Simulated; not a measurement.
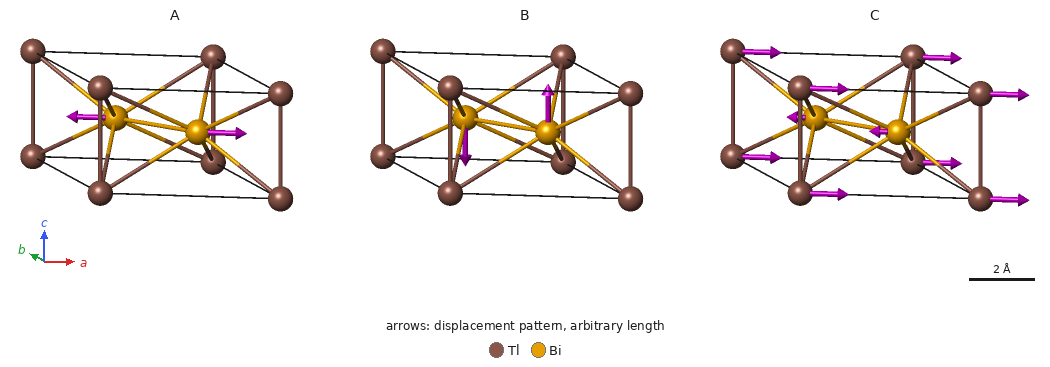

Modes of crystalline TlBi₂, space group P6/mmm (No. 191), at the zone centre (one member of each degenerate set). The purple arrows are the displacements of the atoms (eigenvector over the root of the mass), of arbitrary overall length and sign. A ball-and-stick model of the cell of the calculation, seen slightly off an axis.

These are results of DFT PBEsol, scalar-relativistic, plane waves, PAW, not measurements.

The frequencies depend somewhat on the k-mesh and the smearing.

Q: Which are infrared-active and which Raman-active?

A: A is E₂g, Raman-active by symmetry (77 cm⁻¹). B is B₁g, silent by symmetry (neither infrared- nor Raman-active) (27 cm⁻¹). C is E₁u, infrared-active by symmetry (54 cm⁻¹). The crystal has a centre of inversion, so no mode is both. In a metal the free carriers screen the infrared response.

The PBEsol phonon run behind this took 5.9 min of wall time on one thread of Arm Neoverse V1, with a peak memory of 2.6 GiB. The host was shared, and the program was a development build.
